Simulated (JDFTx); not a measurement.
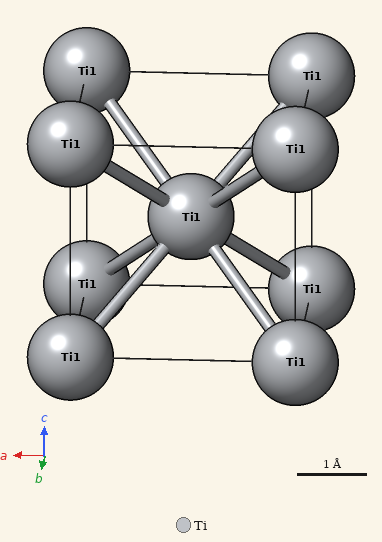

Fig. 1: The input geometry (ball-and-stick view of the cell 2 times as large as that of the calculation, set on its symmetry axes, seen at an oblique angle; atoms are numbered from 1 in the order of the input). An atom can appear more than once, as a periodic image.

# Geometry relaxation of Ti (part 1 of 2)

The run: geometry relaxation of Ti (Im-3m, 1 atom in the cell). Method and program: Kohn-Sham DFT of a periodic cell, r2SCAN, SG15-PBE-1.2, no spin polarisation (JDFTx 1.7.0 (patched build)).

The structure derives from an entry of the Crystallography Open Database.

What the program printed
```
*************** JDFTx 1.7.0 (patched build) ***************

Input parsed successfully to the following command list (including defaults):
[... the input with its defaults ...]

---------- Setting up symmetries ----------

Found 48 point-group symmetries of the bravais lattice
Found 48 space-group symmetries with basis
Applied RMS atom displacement 0 bohrs to make symmetries exact.

---------- Initializing the Grid ----------
R =
[     -3.10104      3.10104      3.10104  ]
[      3.10104     -3.10104      3.10104  ]
[      3.10104      3.10104     -3.10104  ]
unit cell volume = 119.284
G =
[ -2.74533e-17    1.01308    1.01308  ]
[    1.01308 -2.74533e-17    1.01308  ]
[    1.01308    1.01308 -2.74533e-17  ]
Minimum fftbox size, Smin = [  32  32  32  ]
Chosen fftbox size, S = [  32  32  32  ]

---------- Exchange Correlation functional ----------
Initialized LibXC exchange functional 'Re-regularized SCAN exchange by Furness et al'
Initialized LibXC correlation functional 'Re-regularized SCAN correlation by Furness et al'

---------- Setting up pseudopotentials ----------
Width of ionic core gaussian charges (only for fluid interactions / plotting) set to 0

Reading pseudopotential file 'pseudo/Ti.upf':
  'Ti' pseudopotential, 'PBE' functional
  Generated using ONCVPSP code by D. R. Hamann
  12 valence electrons, 0 orbitals, 6 projectors, 602 radial grid points, with lMax = 2
  Core radius for overlap checks: 2.07 bohrs.

Initialized 1 species with 1 total atoms.

Folded 1 k-points by 6x6x6 to 216 k-points.

---------- Setting up k-points, bands, fillings ----------
Reduced to 16 k-points under symmetry.
Computing the number of bands and number of electrons
Calculating initial fillings.
nElectrons:  12.000000   nBands: 11   nStates: 16

----- Setting up reduced wavefunction bases (one per k-point) -----
average nbasis = 1442.005 , ideal nbasis = 1441.340

---------- Setting up ewald sum ----------
Optimum gaussian width for ewald sums = 1.936223 bohr.
Real space sum over 2197 unit cells with max indices [  6  6  6  ]
Reciprocal space sum over 2197 terms with max indices [  6  6  6  ]

---------- Allocating electronic variables ----------
Initializing wave functions:  (No orbitals for LCAO)  bandwidth-limited random numbers

--------- Lattice Minimization ---------

Setting the auxilliary hamiltonian equal to the subspace hamiltonian.

-------- Electronic minimization -----------
Will mix electronic and kinetic density at each iteration.
	FillingsUpdate:  mu: +1.022296602  nElectrons: 12.000000
	FillingsUpdate:  mu: -0.559836019  nElectrons: 12.000000
SCF: Cycle:  0   F: -54.687454606775390   dF: -1.765e+01   |Residual|: 7.971e+00   |deigs|: 2.014e+00
	FillingsUpdate:  mu: -0.336720630  nElectrons: 12.000000
SCF: Cycle:  1   F: -54.655039758992928   dF: +3.241e-02   |Residual|: 7.755e+00   |deigs|: 5.944e-01
	FillingsUpdate:  mu: +0.565043286  nElectrons: 12.000000
SCF: Cycle:  2   F: -57.623368014265608   dF: -2.968e+00   |Residual|: 2.635e+00   |deigs|: 1.072e+00
	FillingsUpdate:  mu: +0.526677886  nElectrons: 12.000000
SCF: Cycle:  3   F: -57.660919838658955   dF: -3.755e-02   |Residual|: 1.935e+00   |deigs|: 4.164e-02
	FillingsUpdate:  mu: +0.471040449  nElectrons: 12.000000
SCF: Cycle:  4   F: -57.691342376594257   dF: -3.042e-02   |Residual|: 1.257e-01   |deigs|: 1.020e-01
	FillingsUpdate:  mu: +0.461075913  nElectrons: 12.000000
SCF: Cycle:  5   F: -57.678376383573820   dF: +1.297e-02   |Residual|: 5.089e-01   |deigs|: 1.979e-02
	FillingsUpdate:  mu: +0.486185567  nElectrons: 12.000000
SCF: Cycle:  6   F: -57.693188611488289   dF: -1.481e-02   |Residual|: 1.097e-01   |deigs|: 4.926e-02
	FillingsUpdate:  mu: +0.483613394  nElectrons: 12.000000
SCF: Cycle:  7   F: -57.693708960101930   dF: -5.203e-04   |Residual|: 8.435e-02   |deigs|: 4.802e-03
	FillingsUpdate:  mu: +0.483252965  nElectrons: 12.000000
SCF: Cycle:  8   F: -57.693769529500550   dF: -6.057e-05   |Residual|: 7.597e-02   |deigs|: 5.720e-04
	FillingsUpdate:  mu: +0.479358238  nElectrons: 12.000000
SCF: Cycle:  9   F: -57.694123766683191   dF: -3.542e-04   |Residual|: 1.575e-02   |deigs|: 7.574e-03
	FillingsUpdate:  mu: +0.479771874  nElectrons: 12.000000
SCF: Cycle: 10   F: -57.694135585367889   dF: -1.182e-05   |Residual|: 9.370e-03   |deigs|: 7.853e-04
	FillingsUpdate:  mu: +0.480054061  nElectrons: 12.000000
SCF: Cycle: 11   F: -57.694139447410691   dF: -3.862e-06   |Residual|: 2.154e-03   |deigs|: 5.618e-04
	FillingsUpdate:  mu: +0.480024562  nElectrons: 12.000000
SCF: Cycle: 12   F: -57.694139566602246   dF: -1.192e-07   |Residual|: 1.271e-03   |deigs|: 5.291e-05
	FillingsUpdate:  mu: +0.480074488  nElectrons: 12.000000
SCF: Cycle: 13   F: -57.694139754795941   dF: -1.882e-07   |Residual|: 2.252e-04   |deigs|: 1.034e-04
	FillingsUpdate:  mu: +0.480066263  nElectrons: 12.000000
SCF: Cycle: 14   F: -57.694139767544620   dF: -1.275e-08   |Residual|: 1.268e-04   |deigs|: 2.468e-05
	FillingsUpdate:  mu: +0.480060729  nElectrons: 12.000000
SCF: Cycle: 15   F: -57.694139772020804   dF: -4.476e-09   |Residual|: 3.638e-05   |deigs|: 1.428e-05
	FillingsUpdate:  mu: +0.480056299  nElectrons: 12.000000
SCF: Cycle: 16   F: -57.694139772241428   dF: -2.206e-10   |Residual|: 9.482e-05   |deigs|: 1.105e-05
	FillingsUpdate:  mu: +0.480057910  nElectrons: 12.000000
SCF: Cycle: 17   F: -57.694139772590788   dF: -3.494e-10   |Residual|: 3.185e-05   |deigs|: 7.154e-06
SCF: Converged (|Delta E|<1.000000e-09 for 2 iters).

Setting wave functions to eigenvectors of Hamiltonian
# Lattice vectors:
R =
[     -3.10104      3.10104      3.10104  ]
[      3.10104     -3.10104      3.10104  ]
[      3.10104      3.10104     -3.10104  ]
unit cell volume = 119.284

# Strain tensor in Cartesian coordinates:
[            0            0            0  ]
[            0            0            0  ]
[            0            0            0  ]

# Stress tensor in Cartesian coordinates [Eh/a0^3]:
[  6.42454e-05            0            0  ]
[            0  6.42454e-05            0  ]
[            0            0  6.42454e-05  ]

# Ionic positions in lattice coordinates:
ion Ti   0.000000000000000   0.000000000000000   0.000000000000000 1

# Forces in Cartesian coordinates:
force Ti  -0.000000000000000  -0.000000000000000   0.000000000000000 1

# Energy components:
   Eewald =      -42.2478846064201576
       EH =       11.6265384087169075
     Eloc =      -36.2112999984757309
      Enl =       -5.4658909692442572
      Exc =       -7.1384019165969566
       KE =       21.7436833170269779
-------------------------------------
     Etot =      -57.6932557649932249
       TS =        0.0008840075975629
-------------------------------------
        F =      -57.6941397725907876

LatticeMinimize: Iter:   0  F: -57.694139772590788  |grad|_K:  2.696e-03

-------- Electronic minimization -----------
Will mix electronic and kinetic density at each iteration.
	FillingsUpdate:  mu: +0.480057910  nElectrons: 12.000000
	FillingsUpdate:  mu: +0.480928579  nElectrons: 12.000000
SCF: Cycle:  0   F: -57.694141471294500   dF: -1.703e-06   |Residual|: 1.210e-02   |deigs|: 3.791e-05
	FillingsUpdate:  mu: +0.480617971  nElectrons: 12.000000
SCF: Cycle:  1   F: -57.694146604636444   dF: -5.133e-06   |Residual|: 3.181e-03   |deigs|: 6.669e-04
	FillingsUpdate:  mu: +0.480582708  nElectrons: 12.000000
SCF: Cycle:  2   F: -57.694146780909726   dF: -1.763e-07   |Residual|: 5.538e-04   |deigs|: 9.982e-05
	FillingsUpdate:  mu: +0.480600935  nElectrons: 12.000000
SCF: Cycle:  3   F: -57.694146813983487   dF: -3.307e-08   |Residual|: 1.003e-04   |deigs|: 2.860e-05
	FillingsUpdate:  mu: +0.480608908  nElectrons: 12.000000
SCF: Cycle:  4   F: -57.694146821971742   dF: -7.988e-09   |Residual|: 6.622e-05   |deigs|: 1.319e-05
	FillingsUpdate:  mu: +0.480609825  nElectrons: 12.000000
SCF: Cycle:  5   F: -57.694146825409931   dF: -3.438e-09   |Residual|: 3.970e-05   |deigs|: 2.553e-06
	FillingsUpdate:  mu: +0.480610847  nElectrons: 12.000000
SCF: Cycle:  6   F: -57.694146826247568   dF: -8.376e-10   |Residual|: 1.876e-05   |deigs|: 2.435e-06
	FillingsUpdate:  mu: +0.480611958  nElectrons: 12.000000
SCF: Cycle:  7   F: -57.694146826649920   dF: -4.024e-10   |Residual|: 1.954e-05   |deigs|: 2.456e-06
SCF: Converged (|Delta E|<1.000000e-09 for 2 iters).

Setting wave functions to eigenvectors of Hamiltonian
LatticeMinimize: 	Wolfe criterion not satisfied: alpha: 1  (E-E0)/|gdotd0|: -0.970192  gdotd/gdotd0: 0.942001 (taking cubic step)

-------- Electronic minimization -----------
Will mix electronic and kinetic density at each iteration.
	FillingsUpdate:  mu: +0.480611958  nElectrons: 12.000000
	FillingsUpdate:  mu: +0.482349318  nElectrons: 12.000000
SCF: Cycle:  0   F: -57.694139579952832   dF: -7.949e-06   |Residual|: 2.453e-02   |deigs|: 1.134e-05
	FillingsUpdate:  mu: +0.481735489  nElectrons: 12.000000
SCF: Cycle:  1   F: -57.694158923923219   dF: -1.934e-05   |Residual|: 6.287e-03   |deigs|: 1.317e-03
	FillingsUpdate:  mu: +0.481670760  nElectrons: 12.000000
SCF: Cycle:  2   F: -57.694159638265099   dF: -7.143e-07   |Residual|: 8.913e-04   |deigs|: 1.885e-04
	FillingsUpdate:  mu: +0.481698236  nElectrons: 12.000000
SCF: Cycle:  3   F: -57.694159724788335   dF: -8.652e-08   |Residual|: 2.627e-04   |deigs|: 4.188e-05
	FillingsUpdate:  mu: +0.481717634  nElectrons: 12.000000
SCF: Cycle:  4   F: -57.694159747871232   dF: -2.308e-08   |Residual|: 1.294e-04   |deigs|: 3.171e-05
	FillingsUpdate:  mu: +0.481716728  nElectrons: 12.000000
SCF: Cycle:  5   F: -57.694159755844112   dF: -7.973e-09   |Residual|: 1.025e-04   |deigs|: 2.306e-06
	FillingsUpdate:  mu: +0.481718596  nElectrons: 12.000000
SCF: Cycle:  6   F: -57.694159757722510   dF: -1.878e-09   |Residual|: 5.624e-05   |deigs|: 4.001e-06
	FillingsUpdate:  mu: +0.481719582  nElectrons: 12.000000
SCF: Cycle:  7   F: -57.694159758690972   dF: -9.685e-10   |Residual|: 3.264e-05   |deigs|: 2.156e-06
	FillingsUpdate:  mu: +0.481720707  nElectrons: 12.000000
SCF: Cycle:  8   F: -57.694159758873653   dF: -1.827e-10   |Residual|: 1.014e-05   |deigs|: 2.022e-06
SCF: Converged (|Delta E|<1.000000e-09 for 2 iters).

Setting wave functions to eigenvectors of Hamiltonian
# Lattice vectors:
R =
[      -3.0981       3.0981       3.0981  ]
[       3.0981      -3.0981       3.0981  ]
[       3.0981       3.0981      -3.0981  ]
unit cell volume = 118.945

# Strain tensor in Cartesian coordinates:
[ -0.000948562            0            0  ]
[            0 -0.000948562            0  ]
[            0            0 -0.000948562  ]

# Stress tensor in Cartesian coordinates [Eh/a0^3]:
[    5.382e-05            0            0  ]
[            0    5.382e-05            0  ]
[            0            0    5.382e-05  ]

# Ionic positions in lattice coordinates:
ion Ti   0.000000000000000   0.000000000000000   0.000000000000000 1

# Forces in Cartesian coordinates:
force Ti  -0.000000000000000   0.000000000000000  -0.000000000000000 1

# Energy components:
   Eewald =      -42.2879973952226749
       EH =       11.6084988096153303
     Eloc =      -36.1551694215200570
      Enl =       -5.4662624609881876
      Exc =       -7.1395830200606500
       KE =       21.7472375014122292
-------------------------------------
     Etot =      -57.6932759867640215
       TS =        0.0008837721096318
-------------------------------------
        F =      -57.6941597588736528

LatticeMinimize: Iter:   1  F: -57.694159758873653  |grad|_K:  2.252e-03  alpha:  3.000e+00  linmin: -1.000e+00
```

Launch command: `jdftx -c 1 -i Ti.in -o Ti.out`.
